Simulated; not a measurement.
# NiB2Mo2: one cell, many SCF starts

Wanted: the lowest electronic state of NiB2Mo2 in this cell. One SCF may end in a higher state, so several starts are tried. The cell (5 atoms) is NiB2Mo2 in its deposited structure (space group Immm). Source: COD entry 1510766.

Computed with an electronic-structure code (DFT PBE, PAW, plane waves, scalar-relativistic, unless a step's input says otherwise).

**1. The starting structure**

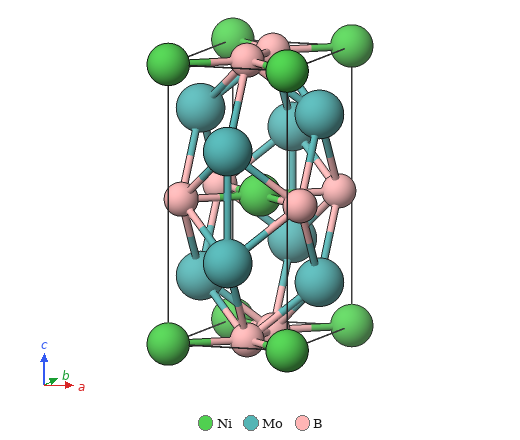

Start, viewed slightly off an axis; nickel green, molybdenum teal, boron pink. Atoms on the faces are drawn again on the opposite ones. The cell drawn here is the conventional one.

As a file:

```cif
data_structure
_symmetry_space_group_name_H-M 'Immm'
_symmetry_Int_Tables_number 71
_cell_length_a 3.1800
_cell_length_b 4.5500
_cell_length_c 7.0700
_cell_angle_alpha 90.000
_cell_angle_beta 90.000
_cell_angle_gamma 90.000
_cell_volume 102.30
loop_
_atom_site_label
_atom_site_type_symbol
_atom_site_symmetry_multiplicity
_atom_site_Wyckoff_symbol
_atom_site_fract_x
_atom_site_fract_y
_atom_site_fract_z
_atom_site_occupancy
Ni1 Ni 2 a 0.00000 0.00000 0.00000 1
Mo1 Mo 4 j 0.00000 0.50000 0.80000 1
B1 B 4 h 0.50000 0.70000 0.00000 1
```

Atoms are counted from 1 in the order of input.yaml (B5 and so on).

The first starts: parallel moments, plain SCF; opposed moments +--, plain SCF; no spin polarisation; spin on, no moments given (the program may seed its own), plain SCF. What is tried next depends on their ends.

A plain SCF has the search for lower states switched off and ends at the first converged state. 

The total moment includes the space between the atomic spheres.

**2. Parallel moments, plain SCF**

Input file input.yaml:

```yaml
crystal:
  lattice:
    - [-1.59, 2.275, 3.535]
    - [1.59, -2.275, 3.535]
    - [1.59, 2.275, -3.535]
  atoms:
    - { symbol: Ni, position: [0.0, 0.0, 0.0], spin: 2.0 }
    - { symbol: Mo, position: [0.3, 0.8, 0.5], spin: 2.0 }
    - { symbol: Mo, position: [0.7, 0.2, 0.5], spin: 2.0 }
    - { symbol: B, position: [0.7, 0.5, 0.2] }
    - { symbol: B, position: [0.3, 0.5, 0.8] }
magnetization:
  spin_polarized: true
hamiltonian:
  xc: pbe
  pseudopotentials: { kind: paw }
basis:
  ecutwfc: 420
kpoints:
  mp_grid: { grid: [5, 7, 8] }
scf:
  occupations: { method: fermi_dirac, width: 0.05 }
  lower_state_search: "off"
output:
  forces: true
  stress: true
  write_density: true
  write_potential: true
  elf: true
  volumetric_format: npy
```

The run is started by

```bash
dft run input.yaml --threads 2 --pin off --max-ram 5120MiB --backend cpu --events-out ev --progress --plain --runs-dir out
```

The log of the run, cut to the lines that bear on the results:

```text
Warning: crystal.symmetry: narrowed to the stabiliser of the k-point mesh — unitary ops 8 → 2; excluded 6 operations that carry a point of the 5×7×8 mesh (shift [0, 0, 0]) off the mesh (the run samples exactly the mesh kpoints.mp_grid names, as under crystal.symmetry.detect: false, and [...]
Pseudopotentials: kind: paw
Pseudopotential: Ni, paw, valence charge 18, recommended cutoff 420 eV (normal), Ni.paw
Pseudopotential: Mo, paw, valence charge 14, recommended cutoff 420 eV (normal), Mo.paw
Pseudopotential: B, paw, valence charge 3, recommended cutoff 420 eV (normal), B.paw
Functional definition: PBE
[...]
Crystal: 5 atoms, lattice volume = 51.148 Å³
Basis set: ecut = 420 eV, 997 PW (Γ), exchange–correlation on 64×64×64 points (8 copies of the dense FFT grid, shifted against one another)
Bands: 35, of which v1, the nominal top of the filled ones, is band 26 counted from 1 (25 counted from 0)
Symmetry: 2 space group operations
k-points: 141 of 280
[...]
Starting moments: Σ|m| = 6 μB on 3 of 5 sites
[...]
SCF iter   1: F=—  HF=-16070.752678 eV  |F-HF|=—  |Δ(HF+E_count)|=         —  Δρ=1.72e-1 (↑1.58e-1 ↓1.72e-1)  dr2=3.23e1  dr2_m=8.29e0  M=0.664 μB ∫|m|=1.007 μB  β_m=0.30  ethr=3.10e-3  ⟨swp⟩=5.8  Hψ=36318  notcnv=0
[...]
spin=Collinear: Kerker preconditioning applied to the charge; magnetization (m = ρ↑ − ρ↓) channel mixes plain (no charge-response kernel on spin).
[...]
spin-set hold released at iteration 8 (site moments contracting): the magnetisation degrees of freedom join the quasi-Newton model from the next iteration; the mixer history was flushed
[...]
SCF iter  18: F=-16066.049254 eV  HF=-16066.049254 eV  |F-HF|=3.97e-10  |Δ(HF+E_count)|=  1.67e-10  Δρ=6.05e-7 (↑6.05e-7 ↓4.71e-7)  dr2=4.43e-10  dr2_m=9.20e-12  M=-0.000 μB ∫|m|=0.000 μB  ethr=8.56e-12  ⟨swp⟩=4.9  Hψ=43369  notcnv=0
WARN: the starting moments were not kept: the SCF closed with an absolute magnetisation of 5.2e-6 μB, where they sum to 6 μB in size (3 sites). That is at most 0.1 of that sum. Measured as dr2_m measures the in/out step, that magnetisation stands 6.9e-12 eV from none, at or under the [...]
SCF converged after 18 iterations
Magnetization: -0.0000 μB (26.0000 up, 26.0000 down)
Absolute magnetization: 0.0000 μB (∫|ρ↑−ρ↓|, with the PAW one-centre terms)
Spin contamination: 0.0000 ħ² per cell (⟨S²⟩ above its minimum at these occupations)
Per-site moments (μB) at R_I (Å): [(-1.20394020897059e-6, 0.8644139023241412), (-6.995070966296854e-7, 0.9546141272131897), (-6.995070967141598e-7, 0.9546141272131896), (2.698853782933864e-7, 0.7507499999999999), (2.6988537816056145e-7, 0.7507499999999999)]
Free energy (F): -16066.049254 eV
[...]
E sigma→0 (E₀):  -16066.041058 eV
Entropy (-TS):   -0.016392 eV (-3.278 meV/atom)
Fermi energy:    20.032236 eV
[...]
--- Forces (eV/Å), atoms counted from 1 ---
  atom   1  Ni     0.00000000     0.00000000     0.00000000
  atom   2  Mo    -0.02517916     0.02084560     0.05113009
  atom   3  Mo     0.02517916    -0.02084560    -0.05113009
  atom   4  B      0.00386802     0.13370160    -0.00621030
  atom   5  B     -0.00386802    -0.13370160     0.00621030
[...]
--- Stress (GPa, compression-positive) ---
        3.683090       0.148252      -0.057718
        0.148252       3.713277       0.054265
       -0.057718       0.054265       4.403818
  P = ⅓ Tr σ = 3.9334 GPa (39.334 kbar)
--- Band table (eV; the first three rows and the last of 282) ---
[...]
```

Wall time 44 s (2 threads of Arm Neoverse V1, shared host); peak memory 0.62 GiB.

End: non-magnetic, no gap on the k-mesh.

The maps below are laid out on this run's own conventional cell (a, b, c = 3.180, 4.550, 7.070 Å).

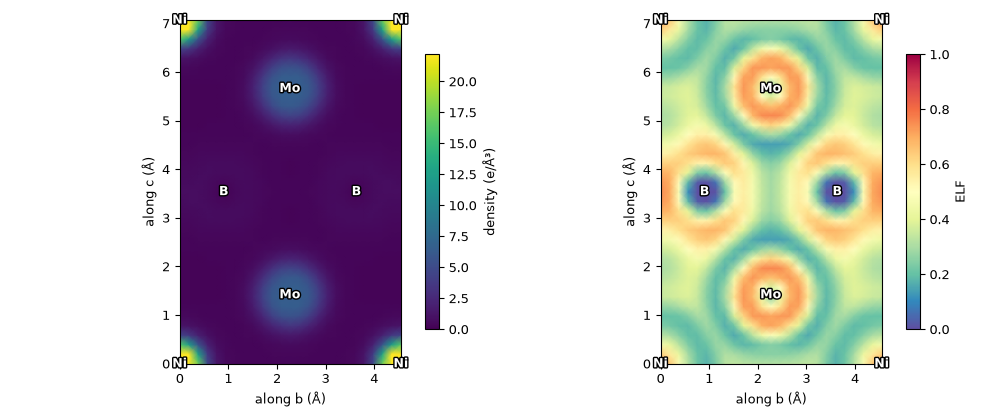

Density (left) and ELF (right) in a lattice plane of the grid's cell (edges 4.55 and 7.07 Å, at 0.000 of the third edge), which holds Ni and Mo and B. Only atoms in the plane are labelled; the density scale stops at 22.19 e/Å³. Both are smooth fields of the valence electrons: close to the nuclei they are not physical.

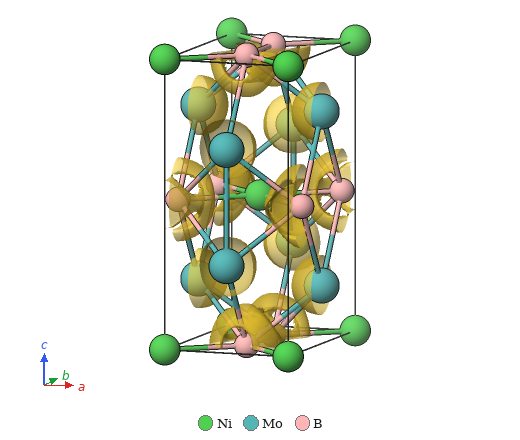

Surface of ELF = 0.63, drawn in one cell.

Maxima of ELF outside the ion cores: 0.75 on the B–B line, 0.9 Å from B; 0.69 on the B–Mo line, 0.8 Å from B; 0.68 beside B, off the lines to its neighbours, 0.7 Å from B.

**3. Opposed moments +--, plain SCF**

input.yaml: that of step 2 with these lines changed.

```diff
@@ -7,4 +7,4 @@
     - { symbol: Ni, position: [0.0, 0.0, 0.0], spin: 2.0 }
-    - { symbol: Mo, position: [0.3, 0.8, 0.5], spin: 2.0 }
-    - { symbol: Mo, position: [0.7, 0.2, 0.5], spin: 2.0 }
+    - { symbol: Mo, position: [0.3, 0.8, 0.5], spin: -2.0 }
+    - { symbol: Mo, position: [0.7, 0.2, 0.5], spin: -2.0 }
     - { symbol: B, position: [0.7, 0.5, 0.2] }
```

The run is started by

```bash
dft run input.yaml --threads 2 --pin off --max-ram 5120MiB --backend cpu --events-out ev --progress --plain --runs-dir out
```

The log of the run, cut to the lines that bear on the results:

```text
[... 24 lines as in an earlier run ...]
Starting moments: Σ|m| = 6 μB on 3 of 5 sites
[... 2 lines as in an earlier run ...]
SCF iter   1: F=—  HF=-16070.938175 eV  |F-HF|=—  |Δ(HF+E_count)|=         —  Δρ=2.13e-1 (↑7.25e-2 ↓2.13e-1)  dr2=3.20e1  dr2_m=7.46e0  M=-0.240 μB ∫|m|=1.133 μB  β_m=0.30  ethr=3.10e-3  ⟨swp⟩=5.6  Hψ=36203  notcnv=0  defer=36
[...]
[... 1 line as in an earlier run ...]
[...]
spin-set hold released at iteration 9 (site moments contracting): the magnetisation degrees of freedom join the quasi-Newton model from the next iteration; the mixer history was flushed
[...]
SCF iter  18: F=-16066.049254 eV  HF=-16066.049254 eV  |F-HF|=2.67e-9  |Δ(HF+E_count)|=   1.68e-9  Δρ=1.57e-6 (↑1.57e-6 ↓1.27e-6)  dr2=3.09e-9  dr2_m=3.80e-11  M=-0.000 μB ∫|m|=0.000 μB  ethr=4.05e-11  ⟨swp⟩=5.0  Hψ=50333  notcnv=0
WARN: the starting moments were not kept: the SCF closed with an absolute magnetisation of 9.8e-6 μB, where they sum to 6 μB in size (3 sites). That is at most 0.1 of that sum. Measured as dr2_m measures the in/out step, that magnetisation stands 2.0e-11 eV from none, at or under the [...]
SCF converged after 18 iterations
Magnetization: -0.0000 μB (26.0000 up, 26.0000 down)
Absolute magnetization: 0.0000 μB (∫|ρ↑−ρ↓|, with the PAW one-centre terms)
Spin contamination: 0.0000 ħ² per cell (⟨S²⟩ above its minimum at these occupations)
Per-site moments (μB) at R_I (Å): [(-1.939662842307593e-6, 0.8644139023241412), (1.139254081162673e-6, 0.9546141272131897), (1.1392540812279347e-6, 0.9546141272131896), (-9.081757955991768e-7, 0.7507499999999999), (-9.081757955768743e-7, 0.7507499999999999)]
Free energy (F): -16066.049254 eV
[...]
E sigma→0 (E₀):  -16066.041058 eV
Entropy (-TS):   -0.016392 eV (-3.278 meV/atom)
Fermi energy:    20.032233 eV
[... 32 lines left out: energy terms, forces, stress, bands ...]
```

Run time: 41 s. Hardware: 2 threads of Arm Neoverse V1, shared host; peak memory 0.62 GiB.

The run ends in the same state as step 2 (non-magnetic); it took 18 iterations.

**4. No spin polarisation**

input.yaml: that of step 3 with these lines changed.

```diff
@@ -6,9 +6,7 @@
   atoms:
-    - { symbol: Ni, position: [0.0, 0.0, 0.0], spin: 2.0 }
-    - { symbol: Mo, position: [0.3, 0.8, 0.5], spin: -2.0 }
-    - { symbol: Mo, position: [0.7, 0.2, 0.5], spin: -2.0 }
+    - { symbol: Ni, position: [0.0, 0.0, 0.0] }
+    - { symbol: Mo, position: [0.3, 0.8, 0.5] }
+    - { symbol: Mo, position: [0.7, 0.2, 0.5] }
     - { symbol: B, position: [0.7, 0.5, 0.2] }
     - { symbol: B, position: [0.3, 0.5, 0.8] }
-magnetization:
-  spin_polarized: true
 hamiltonian:
```

The run is started by

```bash
dft run input.yaml --threads 2 --pin off --max-ram 5120MiB --backend cpu --events-out ev --progress --plain --runs-dir out
```

The log of the run, cut to the lines that bear on the results:

```text
[... 13 lines as in an earlier run ...]
Bands: 32, of which v1, the nominal top of the filled ones, is band 26 counted from 1 (25 counted from 0)
[... 9 lines as in an earlier run ...]
[...]
[... 2 lines as in an earlier run ...]
SCF iter   1: F=—  HF=-16066.048329 eV  |F-HF|=—  |Δ(HF+E_count)|=         —  Δρ=4.16e-3  dr2=4.68e-3  ethr=1.77e-3  ⟨swp⟩=5.6  Hψ=17493  notcnv=0
[...]
SCF iter   6: F=-16066.049254 eV  HF=-16066.049254 eV  |F-HF|=9.03e-9  |Δ(HF+E_count)|=   7.73e-8  Δρ=5.17e-6  dr2=1.36e-8  ethr=1.92e-10  ⟨swp⟩=8.6  Hψ=28306  notcnv=0
[...]
SCF converged after 6 iterations
Free energy (F): -16066.049254 eV
[...]
E sigma→0 (E₀):  -16066.041058 eV
Entropy (-TS):   -0.016392 eV (-3.278 meV/atom)
Fermi energy:    20.032230 eV
[... 32 lines left out: energy terms, forces, stress, bands ...]
```

Wall time 8.8 s (2 threads of Arm Neoverse V1, shared host); peak memory 0.47 GiB.

This is the state of step 2 again (non-magnetic), after 6 iterations.

**5. Spin on, no moments given (the program may seed its own), plain SCF**

input.yaml: that of step 4 with these lines changed.

```diff
@@ -24,5 +24,3 @@
   stress: true
-  write_density: true
-  write_potential: true
-  elf: true
-  volumetric_format: npy
+magnetization:
+  spin_polarized: true
```

The run is started by

```bash
dft run input.yaml --threads 2 --pin off --max-ram 5120MiB --backend cpu --events-out ev --progress --plain --runs-dir out
```

The log of the run, cut to the lines that bear on the results:

```text
[... 1 line as in an earlier run ...]
band count auto-derived: 36 (N_el = 52.0; filled up to band 26; 32 by the electrons, moments and atoms)
[... 12 lines as in an earlier run ...]
Bands: 36, of which v1, the nominal top of the filled ones, is band 26 counted from 1 (25 counted from 0)
[... 9 lines as in an earlier run ...]
[...]
[... 2 lines as in an earlier run ...]
SCF iter   1: F=—  HF=-16075.502188 eV  |F-HF|=—  |Δ(HF+E_count)|=         —  Δρ=1.30e-1 (↑1.30e-1 ↓1.30e-1)  dr2=5.04e1  dr2_m=0.00e0  M=0.000 μB ∫|m|=0.000 μB  β_m=0.30  ethr=3.10e-3  ⟨swp⟩=5.4  Hψ=17889  notcnv=0  defer=33
[...]
[... 1 line as in an earlier run ...]
[...]
SCF iter  16: F=-16066.049254 eV  HF=-16066.049254 eV  |F-HF|=1.23e-9  |Δ(HF+E_count)|=   3.05e-8  Δρ=6.85e-7 (↑6.85e-7 ↓6.85e-7)  dr2=8.35e-10  dr2_m=0.00e0  M=0.000 μB ∫|m|=0.000 μB  ethr=1.92e-10  ⟨swp⟩=2.9  Hψ=15246  notcnv=0
[...]
SCF converged after 16 iterations
Magnetization: 0.0000 μB (26.0000 up, 26.0000 down)
Absolute magnetization: 0.0000 μB (∫|ρ↑−ρ↓|)
Spin contamination: 0.0000 ħ² per cell (⟨S²⟩ above its minimum at these occupations)
Per-site moments (μB) at R_I (Å): [(0.0, 0.8644139023241412), (0.0, 0.9546141272131897), (0.0, 0.9546141272131896), (0.0, 0.7507499999999999), (0.0, 0.7507499999999999)]
Free energy (F): -16066.049254 eV
[...]
E sigma→0 (E₀):  -16066.041058 eV
Entropy (-TS):   -0.016392 eV (-3.278 meV/atom)
Fermi energy:    20.032249 eV
[... 27 lines left out: energy terms, forces, stress ...]
```

It took 20 s on 2 threads of Arm Neoverse V1, shared host; peak memory 0.62 GiB.

Nothing new: the 16 iterations lead to the state found in step 2 (non-magnetic).

**6. Parallel moments scaled by 1.5, plain SCF**

Input file input.yaml:

```yaml
crystal:
  lattice:
    - [-1.59, 2.275, 3.535]
    - [1.59, -2.275, 3.535]
    - [1.59, 2.275, -3.535]
  atoms:
    - { symbol: Ni, position: [0.0, 0.0, 0.0], spin: 3.0 }
    - { symbol: Mo, position: [0.3, 0.8, 0.5], spin: 3.0 }
    - { symbol: Mo, position: [0.7, 0.2, 0.5], spin: 3.0 }
    - { symbol: B, position: [0.7, 0.5, 0.2] }
    - { symbol: B, position: [0.3, 0.5, 0.8] }
magnetization:
  spin_polarized: true
hamiltonian:
  xc: pbe
  pseudopotentials: { kind: paw }
basis:
  ecutwfc: 420
kpoints:
  mp_grid: { grid: [5, 7, 8] }
scf:
  occupations: { method: fermi_dirac, width: 0.05 }
  lower_state_search: "off"
output:
  forces: true
  stress: true
  write_density: true
  write_potential: true
  elf: true
  volumetric_format: npy
```

The run is started by

```bash
dft run input.yaml --threads 2 --pin off --max-ram 5120MiB --backend cpu --events-out ev --progress --plain --runs-dir out
```

The log of the run, cut to the lines that bear on the results:

```text
[... 13 lines as in an earlier run ...]
Bands: 37, of which v1, the nominal top of the filled ones, is band 26 counted from 1 (25 counted from 0)
[... 10 lines as in an earlier run ...]
Starting moments: Σ|m| = 9 μB on 3 of 5 sites
[... 2 lines as in an earlier run ...]
SCF iter   1: F=—  HF=-16068.418286 eV  |F-HF|=—  |Δ(HF+E_count)|=         —  Δρ=2.23e-1 (↑2.13e-1 ↓2.23e-1)  dr2=3.08e1  dr2_m=1.82e1  M=1.106 μB ∫|m|=1.583 μB  β_m=0.30  ethr=3.10e-3  ⟨swp⟩=5.9  Hψ=38318  notcnv=0
[...]
[... 1 line as in an earlier run ...]
[...]
spin-set hold released at iteration 8 (site moments contracting): the magnetisation degrees of freedom join the quasi-Newton model from the next iteration; the mixer history was flushed
[...]
SCF iter  18: F=-16066.049254 eV  HF=-16066.049254 eV  |F-HF|=1.84e-9  |Δ(HF+E_count)|=  2.80e-10  Δρ=1.16e-6 (↑1.16e-6 ↓1.13e-6)  dr2=1.90e-9  dr2_m=4.16e-11  M=-0.000 μB ∫|m|=0.000 μB  ethr=1.22e-11  ⟨swp⟩=5.0  Hψ=50680  notcnv=0
WARN: the starting moments were not kept: the SCF closed with an absolute magnetisation of 1.4e-5 μB, where they sum to 9 μB in size (3 sites). That is at most 0.1 of that sum. Measured as dr2_m measures the in/out step, that magnetisation stands 2.3e-11 eV from none, at or under the [...]
SCF converged after 18 iterations
Magnetization: -0.0000 μB (26.0000 up, 26.0000 down)
Absolute magnetization: 0.0000 μB (∫|ρ↑−ρ↓|, with the PAW one-centre terms)
Spin contamination: 0.0000 ħ² per cell (⟨S²⟩ above its minimum at these occupations)
Per-site moments (μB) at R_I (Å): [(-9.97169647425416e-7, 0.8644139023241412), (-3.2951636360200718e-6, 0.9546141272131897), (-3.295163635938624e-6, 0.9546141272131896), (1.0512443401521103e-6, 0.7507499999999999), (1.0512443401486982e-6, 0.7507499999999999)]
Free energy (F): -16066.049254 eV
[...]
E sigma→0 (E₀):  -16066.041058 eV
Entropy (-TS):   -0.016392 eV (-3.278 meV/atom)
Fermi energy:    20.032234 eV
[... 32 lines left out: energy terms, forces, stress, bands ...]
```

Wall time 43 s (2 threads of Arm Neoverse V1, shared host); peak memory 0.63 GiB.

Nothing new: the 18 iterations lead to the state found in step 2 (non-magnetic).

**7. All ends together**

| step | iterations | state | moments of Ni1 Mo2 Mo3 (μB) | total (μB) | gap (eV) | pressure (GPa) | above lowest (meV/atom) |
| --- | --- | --- | --- | --- | --- | --- | --- |
| 2 | 18 | 1 | 0.00 0.00 0.00 | 0.00 | none | 3.9 | 0.0 |
| 3 | 18 | 1 | 0.00 0.00 0.00 | 0.00 | none | 3.9 | 0.0 |
| 4 | 6 | 1 | 0.00 0.00 0.00 | 0.00 | none | 3.9 | 0.0 |
| 5 | 16 | 1 | 0.00 0.00 0.00 | 0.00 | none | 3.9 | 0.0 |
| 6 | 18 | 1 | 0.00 0.00 0.00 | 0.00 | none | 3.9 | 0.0 |

States are numbered from the lowest. Starts by step: 2 parallel moments, plain SCF; 3 opposed moments +--, plain SCF; 4 no spin polarisation; 5 spin on, no moments given (the program may seed its own), plain SCF; 6 parallel moments scaled by 1.5, plain SCF.

The 5 runs of this session took 2.6 min in all, from 8.8 s to 44 s each.

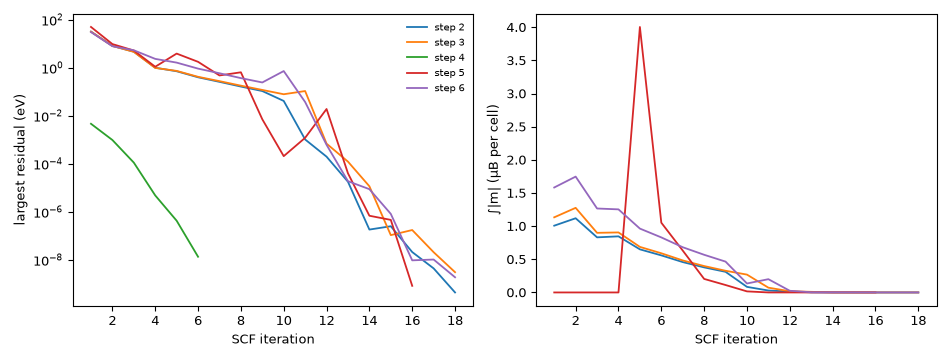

Residual and absolute moment along the iterations.

**8. Summary of results**

| quantity | value |
| --- | --- |
| distinct states | 1 from 5 converged runs |
| lowest state | non-magnetic |
| total moment | 0.00 μB per cell |
| gap on the k-mesh | none |
| pressure | 3.9 GPa |
| largest force | 0.134 eV/Å |

5 runs converged, all to one state. Spin polarisation gains nothing here: every starting moment dies out. These are lowest states among those tried, not proven ground states. The mesh has less symmetry than the lattice, which lowers the symmetry of the run.
